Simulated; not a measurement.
# YSe (Fm-3m): a series of runs

The runs below take YSe through single point, with PBE.

Program: an electronic-structure code. These are calculated values, not measurements. Logs are shortened: lines on timing, memory, paths and dates and some standing lists are left out, and cuts for length are marked.

### Step 1. The crystal as given

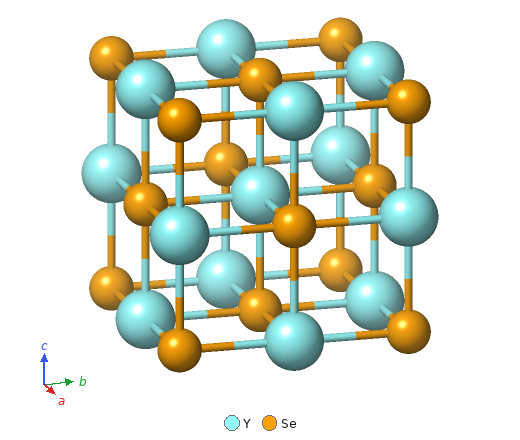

The structure, seen slightly off an axis (yttrium teal, selenium orange).

### Step 2. Single point, PBE, 21.79 Å³/atom (volume scaled by 0.94)

The input, input.yaml:

```yaml
crystal:
  lattice:
    - [0.0, 2.793289789, 2.793289789]
    - [2.793289789, 0.0, 2.793289789]
    - [2.793289789, 2.793289789, 0.0]
  atoms:
    - { symbol: "Y", position: [0.5, 0.5, 0.5] }
    - { symbol: Se, position: [0.0, 0.0, 0.0] }
kpoints:
  mp_grid: { grid: [8, 8, 8] }
scf:
  occupations: { method: fermi_dirac, width: 0.05 }
hamiltonian:
  xc: pbe
  pseudopotentials: { kind: all_electron, lapw: { basis_error: 0.0005 } }
output:
  forces: true
  stress: true
  eigenvalues: true
```

Potentials or basis: all-electron LAPW, scalar-relativistic.

Run with:

```console
$ dft run input.yaml --threads 1 --pin off --max-ram 2560MiB --backend cpu --events-out ev --progress --plain --runs-dir out
```

What it wrote:

```text
Warning: RAYON_NUM_THREADS=1 ignored (pool sized by the plan → 1); use --threads N
LAPW: plane waves up to 7.749 Å⁻¹, error target 5.0e-4 eV per atom; small_component_spin mean_spin; Se in spheres of 1.388 Å, 24 of its electrons in bands, Dirac shells []; Y in spheres of 1.405 Å, 29 of its electrons in bands, Dirac shells [] (how accurate: hamiltonian.pseudopotentials.lapw.basis_error, Limitations)
Engine: dft, x86_64-unknown-linux-gnu
Pseudopotentials: kind: all_electron
Pseudopotential: Y, LAPW, valence charge 29, lapw/all_electron/scalar/gaussian/Y, Koelling and Harmon's equation, gaussian nucleus
Pseudopotential: Se, LAPW, valence charge 24, lapw/all_electron/scalar/gaussian/Se, Koelling and Harmon's equation, gaussian nucleus
Functional definition: PBE
  parameter kappa = 0.804
  parameter beta = 0.06672455060314922
  exchange = pbe_x(kappa = kappa, mu = beta*pi^2/3)
  correlation = pbe_c(beta = beta)
Crystal: 2 atoms, lattice volume = 43.589 Å³
Basis set: ecut = 228.78230672832072 eV, 331 PW (Γ), exchange–correlation at level 2
Bands: 32, of which v1, the nominal top of the filled ones, is band 27 counted from 1 (26 counted from 0)
Symmetry: 48 space group operations
Space group: Fm-3m (ITA 225), of the structure as read, at distance tolerance 3.5e-5 Å
k-points: 29 of 512
Non-local potential: Y, projectors of the file, none
Non-local potential: Se, projectors of the file, none
Initial density: superposition of atomic densities (chi_scale 0.1, normalization cell, long waves kept (reshape's long-wave potential 0.00 eV rms))
Initial wavefunctions: plane waves of lowest kinetic energy (no species holds an atomic orbital)
Functional: x = pbe(κ = 0.804, μ = 0.2195149727645171), c = pbe(β = 0.06672455060314922)
iter 1 solved again at ethr=5.67e-4 eV; its pass at ethr=1.00e-1 eV (dr2=3.01e-1 eV) is discarded
SCF iter   1: F=—  HF=-158248.495221 eV  |F-HF|=—  |Δ(HF+E_count)|=         —  Δρ=1.89e-2  dr2=3.01e-1  ethr=5.67e-4  ⟨swp⟩=2.5  Hψ=5750  notcnv=0
preconditioner: auto → Kerker (q_TF=auto, 2.819 Å⁻¹)  [metal: Δε(μ)=0.130 eV  Ē_g=10.047 eV  σ=0.050 eV  W_gap=0.50  n_scr=14 (ndim 8)  ℏωp=16.9 eV  f_vac=0.000  D(μ)=1.23/eV (n_scr^D=14)]
SCF iter   2: F=—  HF=-158248.437682 eV  |F-HF|=—  |Δ(HF+E_count)|=   5.75e-2  Δρ=1.29e-2  dr2=1.46e-1  ethr=5.67e-4  ⟨swp⟩=2.0  Hψ=2943  notcnv=0
SCF iter   3: F=—  HF=-158248.417857 eV  |F-HF|=—  |Δ(HF+E_count)|=   1.98e-2  Δρ=5.92e-3  dr2=3.30e-2  ethr=2.76e-4  ⟨swp⟩=2.0  Hψ=2804  notcnv=0
iter 4 solved again at ethr=1.75e-6 eV; its pass at ethr=6.22e-5 eV (dr2=9.28e-4 eV) is discarded
SCF iter   4: F=—  HF=-158248.419201 eV  |F-HF|=—  |Δ(HF+E_count)|=         —  Δρ=1.18e-3  dr2=9.29e-4  ethr=1.75e-6  ⟨swp⟩=2.0  Hψ=4766  notcnv=0
the basis was enlarged: its passes take 169.5 KiB over the memory plan, 1 of 1 planned eigensolver slots
SCF iter   5: F=—  HF=-158248.417501 eV  |F-HF|=—  |Δ(HF+E_count)|=   1.70e-3  Δρ=5.91e-4  dr2=8.86e-5  ethr=1.75e-6  ⟨swp⟩=2.0  Hψ=2808  notcnv=0
SCF iter   6: F=—  HF=-158248.417499 eV  |F-HF|=—  |Δ(HF+E_count)|=   2.06e-6  Δρ=2.55e-4  dr2=3.22e-5  ethr=1.67e-7  ⟨swp⟩=2.4  Hψ=2821  notcnv=0
SCF iter   7: F=—  HF=-158248.417494 eV  |F-HF|=—  |Δ(HF+E_count)|=   5.04e-6  Δρ=1.13e-4  dr2=6.11e-6  ethr=6.08e-8  ⟨swp⟩=2.0  Hψ=2808  notcnv=0
SCF iter   8: F=—  HF=-158248.417495 eV  |F-HF|=—  |Δ(HF+E_count)|=   1.03e-6  Δρ=1.82e-5  dr2=1.00e-7  ethr=1.15e-8  ⟨swp⟩=2.9  Hψ=2853  notcnv=0
SCF iter   9: F=-158248.417495 eV  HF=-158248.417495 eV  |F-HF|=1.13e-8  |Δ(HF+E_count)|=   8.39e-8  Δρ=5.24e-6  dr2=8.59e-9  ethr=1.89e-10  ⟨swp⟩=3.0  Hψ=2885  notcnv=0
SCF 1 converged in 9 iterations: F = -158248.417495 eV  dr2 = 8.59e-9
SCF converged after 9 iterations
Free energy (F): -158248.417495 eV
Harris-Foulkes:  -158248.417495 eV  (|F-HF|=1.13e-8)
Internal energy: -158248.405886 eV  (E = F + TS)
E sigma→0 (E₀):  -158248.411690 eV
Entropy (-TS):   -0.011609 eV (-5.805 meV/atom)
Fermi energy:    15.390206 eV
--- Per-component energies (eV) ---
  E_band       = -5156.439226
  E_kinetic    = 162702.745568
  E_xc         = -5385.161120
  E_electrostatic = -315565.990334  (all electrons and nuclei)
  E_smearing   = -0.011609  (= −TS)
  E_closure    = 0.000000  (closes the sum)
  E_atoms      = -158236.903907  (free atoms, spherical and without spin; not in F)
  Σ components = -158248.417495   (vs F -158248.417495, Δ=0.00e0)
  Basis errors (estimates in eV, not in F): energy 1.7e-4 per atom: plane waves 1.5e-4 (8.1e-5 summed), levels above the bands 6.2e-57, relativity 2.8e-8, radial functions 2.0e-5, core shells 3.3e-14; eigenvalues (radial functions only) 8.2e-7; not estimated: angular momenta, meshes, grids; target (lapw.basis_error) 5.0e-4; muffin-tin radii Se 1.388 Å, Y 1.405 Å
--- Forces (eV/Å), atoms counted from 1 ---
  atom   1  Y     -0.00000000    -0.00000000     0.00000000
  atom   2  Se    -0.00000000     0.00000000     0.00000000
  max |Σ_I F_I| component: 2.17e-30 eV/Å
--- Stress (GPa, compression-positive) ---
        9.504728       0.000000      -0.000000
        0.000000       9.504728      -0.000000
       -0.000000      -0.000000       9.504728
  P = ⅓ Tr σ = 9.5047 GPa (95.047 kbar)
--- Band table (eV; the first three rows and the last of 29) ---
  k-point 0: bands = ["-348.6391", "-266.3464", "-266.3464", "-266.3464", "-193.9623", "-133.4306", "-133.4306", "-133.4306", "-130.9534", "-130.9534", "-130.9513", "-130.9513", "-130.9513", "-33.6641", "-33.6641", "-33.6503", "-33.6503", "-33.6503", "-27.9978", "-7.9853", "-7.9853", "-7.9853", "-0.0352", "12.4170", "12.4170", "12.4170", "15.1380", "15.1380", "15.1380", "16.0078", "16.0078", "16.7191"]
  k-point 1: bands = ["-348.6391", "-266.3464", "-266.3464", "-266.3464", "-193.9623", "-133.4306", "-133.4306", "-133.4306", "-130.9534", "-130.9534", "-130.9513", "-130.9513", "-130.9513", "-33.6641", "-33.6641", "-33.6503", "-33.6502", "-33.6502", "-27.9942", "-8.0484", "-7.9885", "-7.9885", "0.1382", "11.4350", "11.9076", "11.9076", "15.3349", "15.4439", "15.4439", "16.7955", "16.7955", "17.6759"]
  k-point 2: bands = ["-348.6391", "-266.3464", "-266.3464", "-266.3464", "-193.9623", "-133.4306", "-133.4306", "-133.4306", "-130.9534", "-130.9534", "-130.9513", "-130.9513", "-130.9513", "-33.6641", "-33.6641", "-33.6502", "-33.6501", "-33.6501", "-27.9855", "-8.1944", "-7.9962", "-7.9962", "0.5762", "9.8886", "11.0962", "11.0962", "15.6575", "16.1970", "16.1970", "18.5244", "18.5244", "19.3314"]
  k-point 28: bands = ["-348.6391", "-266.3464", "-266.3464", "-266.3464", "-193.9623", "-133.4306", "-133.4306", "-133.4306", "-130.9534", "-130.9534", "-130.9513", "-130.9513", "-130.9513", "-33.6649", "-33.6640", "-33.6501", "-33.6501", "-33.6498", "-27.9639", "-8.1799", "-8.1799", "-8.1243", "0.8953", "10.0651", "10.2331", "10.2331", "16.3059", "16.3059", "18.0147", "18.7249", "18.9260", "23.3632"]
```

Run time: 7.7 s. Hardware: 1 thread of Intel Xeon Platinum 8488C (Sapphire Rapids), shared host; peak memory 0.34 GiB.

What came out:

| Property | Result |
| --- | --- |
| Free energy | -158248.4175 eV |
| Pressure | 9.5 GPa |
| Band gap on the k mesh | none (metal or under the smearing width) |

Caveat: an odd number of electrons without spin polarisation forces a metal; a magnetic or distorted state may lie lower.

### Step 3. Single point, PBE, 22.26 Å³/atom (volume scaled by 0.96)

Edit input.yaml of step 2 so:

```diff
@@ -2,5 +2,5 @@
   lattice:
-    - [0.0, 2.793289789, 2.793289789]
-    - [2.793289789, 0.0, 2.793289789]
-    - [2.793289789, 2.793289789, 0.0]
+    - [0.0, 2.812961492, 2.812961492]
+    - [2.812961492, 0.0, 2.812961492]
+    - [2.812961492, 2.812961492, 0.0]
   atoms:
```

Potentials or basis: all-electron LAPW, scalar-relativistic.

Run with:

```console
$ dft run input.yaml --threads 1 --pin off --max-ram 2560MiB --backend cpu --events-out ev --progress --plain --runs-dir out
```

It took 6.8 s on 1 thread of Intel Xeon Platinum 8488C (Sapphire Rapids), shared host; peak memory 0.35 GiB.

Results (log left out):

```yaml
Free_energy: -158248.4655 eV
Pressure: 7.1 GPa
Band_gap_on_the_k_mesh: none (metal or under the smearing width)
```

Caveat: an odd number of electrons without spin polarisation forces a metal; a magnetic or distorted state may lie lower.

### Step 4. Single point, PBE, 22.72 Å³/atom (volume scaled by 0.98)

Edit input.yaml of step 3 so:

```diff
@@ -2,5 +2,5 @@
   lattice:
-    - [0.0, 2.812961492, 2.812961492]
-    - [2.812961492, 0.0, 2.812961492]
-    - [2.812961492, 2.812961492, 0.0]
+    - [0.0, 2.8323618395, 2.8323618395]
+    - [2.8323618395, 0.0, 2.8323618395]
+    - [2.8323618395, 2.8323618395, 0.0]
   atoms:
```

Run with:

```console
$ dft run input.yaml --threads 1 --pin off --max-ram 2560MiB --backend cpu --events-out ev --progress --plain --runs-dir out
```

It took 7.8 s on 1 thread of Intel Xeon Platinum 8488C (Sapphire Rapids), shared host; peak memory 0.35 GiB.

The run converged. Its results:

| Item | Value |
| --- | --- |
| Free energy | -158248.5005 eV |
| Pressure | 5.0 GPa |
| Band gap on the k mesh | none (metal or under the smearing width) |

Caveat: an odd number of electrons without spin polarisation forces a metal; a magnetic or distorted state may lie lower.

### Step 5. Single point, PBE, 23.19 Å³/atom

Edit input.yaml of step 4 so:

```diff
@@ -2,5 +2,5 @@
   lattice:
-    - [0.0, 2.8323618395, 2.8323618395]
-    - [2.8323618395, 0.0, 2.8323618395]
-    - [2.8323618395, 2.8323618395, 0.0]
+    - [0.0, 2.8515, 2.8515]
+    - [2.8515, 0.0, 2.8515]
+    - [2.8515, 2.8515, 0.0]
   atoms:
```

Run with:

```console
$ dft run input.yaml --threads 1 --pin off --max-ram 2560MiB --backend cpu --events-out ev --progress --plain --runs-dir out
```

Wall time 8.1 s (1 thread of Intel Xeon Platinum 8488C (Sapphire Rapids), shared host); peak memory 0.34 GiB.

The run converged. Its results:

```
Free energy            : -158248.5237 eV
Pressure               : 3.1 GPa
Band gap on the k mesh : none (metal or under the smearing width)
```

Caveat: an odd number of electrons without spin polarisation forces a metal; a magnetic or distorted state may lie lower.

### Step 6. Single point, PBE, 23.65 Å³/atom (volume scaled by 1.02)

Edit input.yaml of step 5 so:

```diff
@@ -2,5 +2,5 @@
   lattice:
-    - [0.0, 2.8515, 2.8515]
-    - [2.8515, 0.0, 2.8515]
-    - [2.8515, 2.8515, 0.0]
+    - [0.0, 2.8703846563, 2.8703846563]
+    - [2.8703846563, 0.0, 2.8703846563]
+    - [2.8703846563, 2.8703846563, 0.0]
   atoms:
```

Potentials or basis: all-electron LAPW, scalar-relativistic.

Run with:

```console
$ dft run input.yaml --threads 1 --pin off --max-ram 2560MiB --backend cpu --events-out ev --progress --plain --runs-dir out
```

Wall time 6.6 s (1 thread of Intel Xeon Platinum 8488C (Sapphire Rapids), shared host); peak memory 0.35 GiB.

The run converged. Its results:

```
Free energy            : -158248.5362 eV
Pressure               : 1.3 GPa
Band gap on the k mesh : none (metal or under the smearing width)
```

Caveat: an odd number of electrons without spin polarisation forces a metal; a magnetic or distorted state may lie lower.

### Step 7. Single point, PBE, 24.11 Å³/atom (volume scaled by 1.04)

Edit input.yaml of step 6 so:

```diff
@@ -2,5 +2,5 @@
   lattice:
-    - [0.0, 2.8703846563, 2.8703846563]
-    - [2.8703846563, 0.0, 2.8703846563]
-    - [2.8703846563, 2.8703846563, 0.0]
+    - [0.0, 2.88902404, 2.88902404]
+    - [2.88902404, 0.0, 2.88902404]
+    - [2.88902404, 2.88902404, 0.0]
   atoms:
```

Run with:

```console
$ dft run input.yaml --threads 1 --pin off --max-ram 2560MiB --backend cpu --events-out ev --progress --plain --runs-dir out
```

Run time: 6.6 s. Hardware: 1 thread of Intel Xeon Platinum 8488C (Sapphire Rapids), shared host; peak memory 0.34 GiB.

The run converged. Its results:

- Free energy: -158248.5393 eV
- Pressure: -0.2 GPa
- Band gap on the k mesh: none (metal or under the smearing width)

Caveat: an odd number of electrons without spin polarisation forces a metal; a magnetic or distorted state may lie lower.

### Step 8. Single point, PBE, 24.58 Å³/atom (volume scaled by 1.06)

Edit input.yaml of step 7 so:

```diff
@@ -2,5 +2,5 @@
   lattice:
-    - [0.0, 2.88902404, 2.88902404]
-    - [2.88902404, 0.0, 2.88902404]
-    - [2.88902404, 2.88902404, 0.0]
+    - [0.0, 2.9074259631, 2.9074259631]
+    - [2.9074259631, 0.0, 2.9074259631]
+    - [2.9074259631, 2.9074259631, 0.0]
   atoms:
```

Run with:

```console
$ dft run input.yaml --threads 1 --pin off --max-ram 2560MiB --backend cpu --events-out ev --progress --plain --runs-dir out
```

Run time: 6.3 s. Hardware: 1 thread of Intel Xeon Platinum 8488C (Sapphire Rapids), shared host; peak memory 0.33 GiB.

Results (log left out):

```
Free energy            : -158248.5337 eV
Pressure               : -1.7 GPa
Band gap on the k mesh : none (metal or under the smearing width)
```

Caveat: an odd number of electrons without spin polarisation forces a metal; a magnetic or distorted state may lie lower.
